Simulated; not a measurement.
**Single-point calculation of Si₁₆C₁₆O (part 2 of 4)**

Continued. System: Si₁₆C₁₆O (slab, 33 atoms in the cell). Method: DFT PBE+D3(BJ), scalar-relativistic, plane waves, PAW, PAW set soft_1, spin-polarised; cutoff 420 eV, 6×6×1 k-mesh, Gaussian smearing of 0.05 eV, collinear spins. The structure derives from an entry of the Crystallography Open Database.

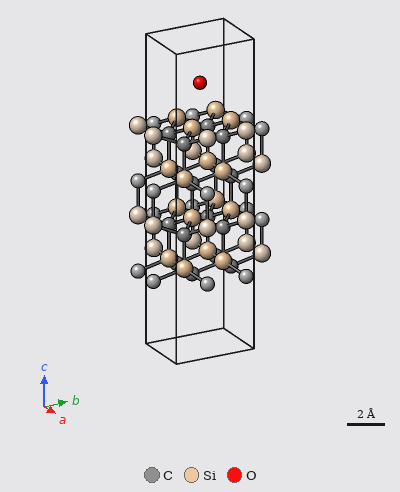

**Figure 1.** The structure (ball-and-stick view of the cell of the calculation, with the vacuum cut short, seen slightly off an axis; neighbours outside the cell are drawn fainter). An atom can appear more than once, as a periodic image.

## Output, continued
```
SCF iter   1: F=—  HF=-14785.677392 eV  |F-HF|=—  |Δ(HF+E_count)|=         —  Δρ=5.20e-2 (↑5.03e-2 ↓5.20e-2)  dr2=2.90e2  dr2_m=3.29e-1  M=2.000 μB ∫|m|=2.144 μB  β_m=1.00  ethr=3.10e-3  p=0.000 e·Å  D=1.52e-7 V/Å  ΔV_dip=-0.00 eV  dr2_dipole=1.22e2  V_vac-E_F(+/−)=8.25/8.25 eV  ⟨swp⟩=8.6  Hψ=8626  notcnv=0  defer=187
efield: sawtooth ramp at fractional position 0.8436 (placed from the atoms, in the widest stretch of the axis that holds none; the zero of the levels goes with the place), width 0.0400; the density the first Hamiltonian is built on has a dipole p = 0.000 e·Å; the dipole correction subtracts the counter field D = 1.52e-7 V/Å, which shifts the + side's vacuum level by -0.00 eV against the − side's; the planar-averaged density in the ramp window peaks in size at 1.8e-7 e/Å³
preconditioner: auto → Resta (q_TF=auto, 2.015 Å⁻¹)  ε∞=2.5  [insulator: Δε(μ)=0.178 eV  Ē_g=12.177 eV  σ=0.050 eV  W_gap=0.99  n_scr=94 (ndim 8)  ℏωp=15.0 eV  f_vac=0.502  D(μ)=0.50/eV (n_scr^D=2)  ε∞_Penn≈2.5  vacuum switching on, ρ_ref=1.1e-2 e/Å³]
spin=Collinear: Resta preconditioning applied to the charge; magnetization (m = ρ↑ − ρ↓) channel mixes plain (no charge-response kernel on spin).
SCF iter   2: F=—  HF=-15032.569789 eV  |F-HF|=—  |Δ(HF+E_count)|=    2.47e2  Δρ=9.75e-2 (↑8.38e-2 ↓9.75e-2)  dr2=1.35e4  dr2_m=3.73e0  M=0.376 μB ∫|m|=0.565 μB  β_m=0.30  ethr=3.10e-3  p=4.117 e·Å  D=9.02e-1 V/Å  ΔV_dip=-22.82 eV  dr2_dipole=1.14e4  V_vac-E_F(+/−)=-3.98/18.84 eV  ⟨swp⟩=26.4  Hψ=16841  notcnv=0  defer=397  κ⁻¹=1.0e0(r=1)
preconditioner: auto → LDOS  [metal: Δε(μ)=0.010 eV  Ē_g=12.550 eV  σ=0.050 eV  W_gap=0.11  n_scr=94 (ndim 8)  ℏωp=14.7 eV  f_vac=0.507  D(μ)=20.41/eV (n_scr^D=136)]
spin=Collinear: LDOS preconditioning applied to the charge; magnetization (m = ρ↑ − ρ↓) channel mixes plain (no charge-response kernel on spin).
SCF iter   3: F=—  HF=-14764.560033 eV  |F-HF|=—  |Δ(HF+E_count)|=    2.68e2  Δρ=4.19e-2 (↑3.08e-2 ↓4.19e-2)  dr2=8.35e1  dr2_m=1.12e0  M=0.005 μB ∫|m|=0.504 μB  β_m=0.30  ethr=3.10e-3  p=0.328 e·Å  D=7.18e-2 V/Å  ΔV_dip=-1.82 eV  dr2_dipole=1.06e1  V_vac-E_F(+/−)=6.85/8.66 eV  ⟨swp⟩=8.9  Hψ=8334  notcnv=0  defer=386  κ⁻¹=3.9e-4(r=2)
SCF iter   4: F=—  HF=-14762.603197 eV  |F-HF|=—  |Δ(HF+E_count)|=    1.96e0  Δρ=5.98e-2 (↑5.98e-2 ↓4.07e-2)  dr2=2.07e2  dr2_m=8.64e-1  M=0.127 μB ∫|m|=0.335 μB  β_m=0.30  ethr=3.10e-3  p=-0.375 e·Å  D=-8.22e-2 V/Å  ΔV_dip=2.08 eV  dr2_dipole=5.27e1  V_vac-E_F(+/−)=10.38/8.31 eV  ⟨swp⟩=9.7  Hψ=4787  notcnv=0  defer=378  κ⁻¹=2.5e-4(r=3)
SCF iter   5: F=—  HF=-14754.403784 eV  |F-HF|=—  |Δ(HF+E_count)|=    8.20e0  Δρ=2.62e-2 (↑2.17e-2 ↓2.62e-2)  dr2=2.37e2  dr2_m=2.61e-1  M=0.388 μB ∫|m|=0.500 μB  β_m=0.30  ethr=3.10e-3  p=0.244 e·Å  D=5.34e-2 V/Å  ΔV_dip=-1.35 eV  dr2_dipole=1.52e2  V_vac-E_F(+/−)=7.00/8.35 eV  ⟨swp⟩=6.1  Hψ=3524  notcnv=0  defer=379  κ⁻¹=4.6e-5(r=4)
SCF iter   6: F=—  HF=-14758.880328 eV  |F-HF|=—  |Δ(HF+E_count)|=    4.48e0  Δρ=3.13e-2 (↑2.76e-2 ↓3.13e-2)  dr2=4.44e2  dr2_m=2.04e-1  M=0.508 μB ∫|m|=0.566 μB  β_m=0.30  ethr=3.10e-3  p=0.116 e·Å  D=2.54e-2 V/Å  ΔV_dip=-0.64 eV  dr2_dipole=2.78e2  V_vac-E_F(+/−)=8.35/9.01 eV  ⟨swp⟩=3.9  Hψ=1781  notcnv=0  defer=377  κ⁻¹=8.8e-6(r=5)
SCF iter   7: F=—  HF=-14751.852635 eV  |F-HF|=—  |Δ(HF+E_count)|=    7.03e0  Δρ=1.51e-2 (↑1.51e-2 ↓1.41e-2)  dr2=1.06e2  dr2_m=1.92e-2  M=1.095 μB ∫|m|=1.137 μB  β_m=1.00  ethr=3.10e-3  p=0.043 e·Å  D=9.50e-3 V/Å  ΔV_dip=-0.24 eV  dr2_dipole=6.43e1  V_vac-E_F(+/−)=7.18/7.42 eV  ⟨swp⟩=4.2  Hψ=1870  notcnv=0  defer=385  κ⁻¹=6.0e-6(r=6)
SCF iter   8: F=—  HF=-14751.298334 eV  |F-HF|=—  |Δ(HF+E_count)|=   5.54e-1  Δρ=1.25e-2 (↑1.25e-2 ↓1.06e-2)  dr2=8.23e1  dr2_m=2.97e-2  M=1.510 μB ∫|m|=1.601 μB  β_m=1.00  ethr=3.10e-3  p=-0.012 e·Å  D=-2.55e-3 V/Å  ΔV_dip=0.06 eV  dr2_dipole=4.93e1  V_vac-E_F(+/−)=6.82/6.75 eV  ⟨swp⟩=5.4  Hψ=2493  notcnv=0  defer=368  κ⁻¹=1.7e-6(r=7)
SCF iter   9: F=—  HF=-14751.161388 eV  |F-HF|=—  |Δ(HF+E_count)|=   1.37e-1  Δρ=9.17e-3 (↑9.17e-3 ↓7.28e-3)  dr2=1.90e1  dr2_m=1.12e-1  M=0.079 μB ∫|m|=0.626 μB  β_m=0.30  ethr=3.10e-3  p=0.143 e·Å  D=3.13e-2 V/Å  ΔV_dip=-0.79 eV  dr2_dipole=1.07e1  V_vac-E_F(+/−)=5.34/6.11 eV  ⟨swp⟩=4.9  Hψ=1531  notcnv=0  defer=360  κ⁻¹=1.2e-6(r=8)
SCF iter  10: F=—  HF=-14751.268176 eV  |F-HF|=—  |Δ(HF+E_count)|=   1.07e-1  Δρ=9.92e-3 (↑9.92e-3 ↓7.06e-3)  dr2=2.27e1  dr2_m=6.68e-2  M=0.008 μB ∫|m|=0.686 μB  β_m=0.30  ethr=3.10e-3  p=0.161 e·Å  D=3.53e-2 V/Å  ΔV_dip=-0.89 eV  dr2_dipole=1.35e1  V_vac-E_F(+/−)=5.35/6.23 eV  ⟨swp⟩=1.0  Hψ=1556  notcnv=0  defer=362  κ⁻¹=1.3e-6(r=8)
SCF iter  11: F=—  HF=-14751.458353 eV  |F-HF|=—  |Δ(HF+E_count)|=   1.90e-1  Δρ=7.67e-3 (↑7.67e-3 ↓6.90e-3)  dr2=2.38e1  dr2_m=4.64e-2  M=-0.032 μB ∫|m|=0.773 μB  β_m=0.30  ethr=3.10e-3  p=0.173 e·Å  D=3.80e-2 V/Å  ΔV_dip=-0.96 eV  dr2_dipole=1.29e1  V_vac-E_F(+/−)=5.39/6.33 eV  ⟨swp⟩=2.0  Hψ=1153  notcnv=0  defer=369  κ⁻¹=1.0e-5(r=8)
SCF iter  12: F=—  HF=-14751.120154 eV  |F-HF|=—  |Δ(HF+E_count)|=   3.38e-1  Δρ=7.10e-3 (↑7.10e-3 ↓6.00e-3)  dr2=2.04e1  dr2_m=3.37e-2  M=-0.072 μB ∫|m|=0.991 μB  β_m=0.30  ethr=3.10e-3  p=0.081 e·Å  D=1.78e-2 V/Å  ΔV_dip=-0.45 eV  dr2_dipole=1.23e1  V_vac-E_F(+/−)=6.06/6.51 eV  ⟨swp⟩=1.0  Hψ=1329  notcnv=0  defer=379  κ⁻¹=1.9e-5(r=8)
SCF iter  13: F=—  HF=-14750.822029 eV  |F-HF|=—  |Δ(HF+E_count)|=   2.98e-1  Δρ=4.80e-3 (↑4.80e-3 ↓4.74e-3)  dr2=1.05e1  dr2_m=4.20e-2  M=-0.107 μB ∫|m|=1.248 μB  β_m=0.30  ethr=3.10e-3  p=0.015 e·Å  D=3.30e-3 V/Å  ΔV_dip=-0.08 eV  dr2_dipole=6.57e0  V_vac-E_F(+/−)=6.51/6.59 eV  ⟨swp⟩=1.4  Hψ=1334  notcnv=0  defer=387
Mixer restart at iter 13: flushing history
spin-set hold released at iteration 13 (site moments contracting): the magnetisation degrees of freedom join the quasi-Newton model from the next iteration; the mixer history was flushed
SCF iter  14: F=—  HF=-14750.724934 eV  |F-HF|=—  |Δ(HF+E_count)|=   9.71e-2  Δρ=4.67e-3 (↑3.27e-3 ↓4.67e-3)  dr2=2.26e0  dr2_m=7.99e-2  M=-0.214 μB ∫|m|=1.716 μB  β_m=0.47  ethr=3.10e-3  p=0.042 e·Å  D=9.18e-3 V/Å  ΔV_dip=-0.23 eV  dr2_dipole=1.39e0  V_vac-E_F(+/−)=6.40/6.63 eV  ⟨swp⟩=2.8  Hψ=1711  notcnv=0  defer=370
density mixer auto → msr1: a metal under ldos (density of states about μ 1.05 of a free-electron gas's, 94 screened modes)
SCF iter  15: F=—  HF=-14750.961638 eV  |F-HF|=—  |Δ(HF+E_count)|=   2.37e-1  Δρ=7.17e-3 (↑7.17e-3 ↓5.69e-3)  dr2=4.64e0  dr2_m=2.63e-1  M=-0.938 μB ∫|m|=3.399 μB  β_m=0.22  ethr=1.68e-3  p=0.064 e·Å  D=1.40e-2 V/Å  ΔV_dip=-0.36 eV  dr2_dipole=2.80e0  V_vac-E_F(+/−)=6.30/6.65 eV  ⟨swp⟩=3.4  Hψ=1867  notcnv=0  defer=372
SCF iter  16: F=—  HF=-14751.166054 eV  |F-HF|=—  |Δ(HF+E_count)|=   2.04e-1  Δρ=5.95e-3 (↑5.95e-3 ↓5.17e-3)  dr2=1.09e0  dr2_m=1.72e-1  M=-1.092 μB ∫|m|=3.858 μB  β_m=0.52  ethr=1.68e-3  p=0.017 e·Å  D=3.72e-3 V/Å  ΔV_dip=-0.09 eV  dr2_dipole=3.51e-1  V_vac-E_F(+/−)=6.37/6.46 eV  ⟨swp⟩=2.6  Hψ=1611  notcnv=0  defer=364
SCF iter  17: F=—  HF=-14751.530895 eV  |F-HF|=—  |Δ(HF+E_count)|=   3.65e-1  Δρ=3.43e-3 (↑3.43e-3 ↓1.56e-3)  dr2=2.91e-1  dr2_m=3.00e-2  M=-0.808 μB ∫|m|=4.528 μB  β_m=0.61  ethr=8.13e-4  p=-0.060 e·Å  D=-1.32e-2 V/Å  ΔV_dip=0.33 eV  dr2_dipole=2.56e-3  V_vac-E_F(+/−)=6.35/6.01 eV  ⟨swp⟩=5.9  Hψ=2644  notcnv=0  defer=361
SCF iter  18: F=—  HF=-14751.390853 eV  |F-HF|=—  |Δ(HF+E_count)|=   1.40e-1  Δρ=3.94e-3 (↑3.94e-3 ↓3.88e-3)  dr2=1.16e-1  dr2_m=1.03e-1  M=-0.269 μB ∫|m|=4.453 μB  β_m=0.67  ethr=2.17e-4  p=-0.016 e·Å  D=-3.47e-3 V/Å  ΔV_dip=0.09 eV  dr2_dipole=9.43e-3  V_vac-E_F(+/−)=6.36/6.27 eV  ⟨swp⟩=5.4  Hψ=2612  notcnv=0  defer=365
SCF iter  19: F=—  HF=-14751.551321 eV  |F-HF|=—  |Δ(HF+E_count)|=   1.60e-1  Δρ=1.99e-3 (↑1.80e-3 ↓1.99e-3)  dr2=7.78e-1  dr2_m=1.86e-2  M=-0.016 μB ∫|m|=5.327 μB  β_m=0.65  ethr=8.66e-5  p=-0.066 e·Å  D=-1.46e-2 V/Å  ΔV_dip=0.37 eV  dr2_dipole=4.63e-1  V_vac-E_F(+/−)=6.33/5.96 eV  ⟨swp⟩=6.1  Hψ=2999  notcnv=0  defer=363  recentre
SCF iter  20: F=—  HF=-14751.604794 eV  |F-HF|=—  |Δ(HF+E_count)|=   5.35e-2  Δρ=1.27e-3 (↑5.72e-4 ↓1.27e-3)  dr2=1.51e-1  dr2_m=2.63e-3  M=-0.129 μB ∫|m|=5.109 μB  β_m=0.83  ethr=8.66e-5  p=-0.090 e·Å  D=-1.97e-2 V/Å  ΔV_dip=0.50 eV  dr2_dipole=6.35e-2  V_vac-E_F(+/−)=6.34/5.84 eV  ⟨swp⟩=4.8  Hψ=2073  notcnv=0  defer=371
SCF iter  21: F=—  HF=-14751.530804 eV  |F-HF|=—  |Δ(HF+E_count)|=   7.40e-2  Δρ=1.52e-3 (↑8.51e-4 ↓1.52e-3)  dr2=9.25e-2  dr2_m=8.34e-3  M=-0.071 μB ∫|m|=5.209 μB  β_m=0.90  ethr=8.66e-5  p=-0.116 e·Å  D=-2.55e-2 V/Å  ΔV_dip=0.64 eV  dr2_dipole=3.05e-2  V_vac-E_F(+/−)=6.36/5.72 eV  ⟨swp⟩=4.1  Hψ=1977  notcnv=0  defer=368
SCF iter  22: F=—  HF=-14751.596003 eV  |F-HF|=—  |Δ(HF+E_count)|=   6.52e-2  Δρ=1.01e-3 (↑5.90e-4 ↓1.01e-3)  dr2=2.45e-2  dr2_m=2.96e-3  M=-0.099 μB ∫|m|=5.053 μB  β_m=0.95  ethr=6.90e-5  p=-0.110 e·Å  D=-2.41e-2 V/Å  ΔV_dip=0.61 eV  dr2_dipole=2.44e-3  V_vac-E_F(+/−)=6.38/5.77 eV  ⟨swp⟩=4.1  Hψ=2206  notcnv=0  defer=368
SCF iter  23: F=—  HF=-14751.611381 eV  |F-HF|=—  |Δ(HF+E_count)|=   1.54e-2  Δρ=6.11e-4 (↑3.57e-4 ↓6.11e-4)  dr2=9.52e-3  dr2_m=1.09e-3  M=-0.145 μB ∫|m|=5.017 μB  β_m=0.98  ethr=1.83e-5  p=-0.102 e·Å  D=-2.24e-2 V/Å  ΔV_dip=0.57 eV  dr2_dipole=2.56e-3  V_vac-E_F(+/−)=6.38/5.81 eV  ⟨swp⟩=3.8  Hψ=2074  notcnv=0  defer=369
SCF iter  24: F=—  HF=-14751.614573 eV  |F-HF|=—  |Δ(HF+E_count)|=   3.19e-3  Δρ=5.14e-4 (↑3.33e-4 ↓5.14e-4)  dr2=9.17e-3  dr2_m=5.09e-4  M=-0.198 μB ∫|m|=5.056 μB  β_m=0.83  ethr=7.10e-6  p=-0.105 e·Å  D=-2.31e-2 V/Å  ΔV_dip=0.58 eV  dr2_dipole=6.52e-7  V_vac-E_F(+/−)=6.38/5.80 eV  ⟨swp⟩=2.8  Hψ=2359  notcnv=0  defer=369
SCF iter  25: F=—  HF=-14751.612998 eV  |F-HF|=—  |Δ(HF+E_count)|=   1.58e-3  Δρ=3.08e-4 (↑1.88e-4 ↓3.08e-4)  dr2=2.11e-3  dr2_m=2.72e-4  M=-0.185 μB ∫|m|=5.063 μB  β_m=0.91  ethr=6.84e-6  p=-0.107 e·Å  D=-2.34e-2 V/Å  ΔV_dip=0.59 eV  dr2_dipole=1.16e-5  V_vac-E_F(+/−)=6.38/5.79 eV  ⟨swp⟩=2.0  Hψ=1911  notcnv=0  defer=369
SCF iter  26: F=—  HF=-14751.613420 eV  |F-HF|=—  |Δ(HF+E_count)|=   4.22e-4  Δρ=1.69e-4 (↑1.69e-4 ↓1.50e-4)  dr2=2.12e-3  dr2_m=1.15e-4  M=-0.202 μB ∫|m|=5.070 μB  β_m=0.85  ethr=1.57e-6  p=-0.109 e·Å  D=-2.39e-2 V/Å  ΔV_dip=0.61 eV  dr2_dipole=1.21e-3  V_vac-E_F(+/−)=6.38/5.78 eV  ⟨swp⟩=3.7  Hψ=2557  notcnv=0  defer=369
SCF iter  27: F=—  HF=-14751.613441 eV  |F-HF|=—  |Δ(HF+E_count)|=   2.17e-5  Δρ=1.79e-4 (↑1.42e-4 ↓1.79e-4)  dr2=1.13e-3  dr2_m=1.47e-4  M=-0.185 μB ∫|m|=5.077 μB  β_m=0.92  ethr=1.57e-6  p=-0.108 e·Å  D=-2.37e-2 V/Å  ΔV_dip=0.60 eV  dr2_dipole=6.36e-4  V_vac-E_F(+/−)=6.38/5.78 eV  ⟨swp⟩=2.5  Hψ=1853  notcnv=0  defer=369
SCF iter  28: F=—  HF=-14751.613639 eV  |F-HF|=—  |Δ(HF+E_count)|=   1.97e-4  Δρ=1.78e-4 (↑1.30e-4 ↓1.78e-4)  dr2=9.72e-4  dr2_m=1.25e-4  M=-0.167 μB ∫|m|=5.085 μB  β_m=0.96  ethr=8.46e-7  p=-0.107 e·Å  D=-2.35e-2 V/Å  ΔV_dip=0.59 eV  dr2_dipole=3.36e-4  V_vac-E_F(+/−)=6.37/5.78 eV  ⟨swp⟩=2.3  Hψ=1694  notcnv=0  defer=369
SCF iter  29: F=—  HF=-14751.613796 eV  |F-HF|=—  |Δ(HF+E_count)|=   1.58e-4  Δρ=1.82e-4 (↑1.01e-4 ↓1.82e-4)  dr2=8.71e-4  dr2_m=1.05e-4  M=-0.147 μB ∫|m|=5.103 μB  β_m=0.66  ethr=7.26e-7  p=-0.105 e·Å  D=-2.30e-2 V/Å  ΔV_dip=0.58 eV  dr2_dipole=7.50e-5  V_vac-E_F(+/−)=6.37/5.79 eV  ⟨swp⟩=2.6  Hψ=1838  notcnv=0  defer=369
SCF iter  30: F=—  HF=-14751.613774 eV  |F-HF|=—  |Δ(HF+E_count)|=   2.19e-5  Δρ=1.05e-4 (↑8.45e-5 ↓1.05e-4)  dr2=2.39e-4  dr2_m=4.37e-5  M=-0.144 μB ∫|m|=5.111 μB  β_m=0.74  ethr=6.50e-7  p=-0.105 e·Å  D=-2.29e-2 V/Å  ΔV_dip=0.58 eV  dr2_dipole=3.70e-5  V_vac-E_F(+/−)=6.36/5.78 eV  ⟨swp⟩=2.1  Hψ=1816  notcnv=0  defer=369
SCF iter  31: F=—  HF=-14751.613826 eV  |F-HF|=—  |Δ(HF+E_count)|=   5.13e-5  Δρ=7.76e-5 (↑3.17e-5 ↓7.76e-5)  dr2=8.77e-5  dr2_m=1.53e-5  M=-0.152 μB ∫|m|=5.122 μB  β_m=0.74  ethr=1.78e-7  p=-0.105 e·Å  D=-2.29e-2 V/Å  ΔV_dip=0.58 eV  dr2_dipole=1.96e-6  V_vac-E_F(+/−)=6.36/5.78 eV  ⟨swp⟩=3.0  Hψ=2056  notcnv=0  defer=369
SCF iter  32: F=—  HF=-14751.613945 eV  |F-HF|=—  |Δ(HF+E_count)|=   1.19e-4  Δρ=4.59e-5 (↑2.69e-5 ↓4.59e-5)  dr2=6.47e-5  dr2_m=7.58e-6  M=-0.153 μB ∫|m|=5.132 μB  β_m=0.87  ethr=6.54e-8  p=-0.104 e·Å  D=-2.28e-2 V/Å  ΔV_dip=0.58 eV  dr2_dipole=3.02e-5  V_vac-E_F(+/−)=6.36/5.78 eV  ⟨swp⟩=3.2  Hψ=2186  notcnv=0  defer=370
SCF iter  33: F=—  HF=-14751.613951 eV  |F-HF|=—  |Δ(HF+E_count)|=   5.87e-6  Δρ=4.44e-5 (↑2.39e-5 ↓4.44e-5)  dr2=3.97e-5  dr2_m=6.74e-6  M=-0.153 μB ∫|m|=5.135 μB  β_m=0.93  ethr=4.83e-8  p=-0.103 e·Å  D=-2.26e-2 V/Å  ΔV_dip=0.57 eV  dr2_dipole=7.73e-6  V_vac-E_F(+/−)=6.35/5.78 eV  ⟨swp⟩=2.0  Hψ=1226  notcnv=0  defer=370
SCF iter  34: F=—  HF=-14751.613960 eV  |F-HF|=—  |Δ(HF+E_count)|=   9.72e-6  Δρ=2.91e-5 (↑1.97e-5 ↓2.91e-5)  dr2=1.90e-5  dr2_m=2.87e-6  M=-0.156 μB ∫|m|=5.136 μB  β_m=0.97  ethr=2.96e-8  p=-0.103 e·Å  D=-2.25e-2 V/Å  ΔV_dip=0.57 eV  dr2_dipole=7.63e-8  V_vac-E_F(+/−)=6.35/5.78 eV  ⟨swp⟩=2.6  Hψ=1814  notcnv=0  defer=370
SCF iter  35: F=—  HF=-14751.613964 eV  |F-HF|=—  |Δ(HF+E_count)|=   3.40e-6  Δρ=1.21e-5 (↑1.21e-5 ↓1.15e-5)  dr2=9.02e-6  dr2_m=3.99e-7  M=-0.159 μB ∫|m|=5.135 μB  β_m=0.79  ethr=1.42e-8  p=-0.103 e·Å  D=-2.25e-2 V/Å  ΔV_dip=0.57 eV  dr2_dipole=2.54e-6  V_vac-E_F(+/−)=6.35/5.78 eV  ⟨swp⟩=3.4  Hψ=2401  notcnv=0  defer=370
SCF iter  36: F=—  HF=-14751.613962 eV  |F-HF|=—  |Δ(HF+E_count)|=   1.59e-6  Δρ=7.55e-6 (↑5.22e-6 ↓7.55e-6)  dr2=8.11e-7  dr2_m=2.57e-7  M=-0.160 μB ∫|m|=5.136 μB  β_m=0.82  ethr=6.73e-9  p=-0.103 e·Å  D=-2.25e-2 V/Å  ΔV_dip=0.57 eV  dr2_dipole=1.29e-7  V_vac-E_F(+/−)=6.35/5.78 eV  ⟨swp⟩=2.4  Hψ=2110  notcnv=0  defer=370
```

The PBE+D3(BJ) single point behind this (33 atoms in its input) needed 67 s on 4 threads of Intel Xeon 6975P-C (Granite Rapids), with a peak memory of 2.4 GiB. Launch command: `dft run input.yaml --threads 4 --pin off --max-ram 12288MiB --backend cpu --events-out ev --progress --plain --runs-dir out`. The host was shared with other jobs. The program was a development build.
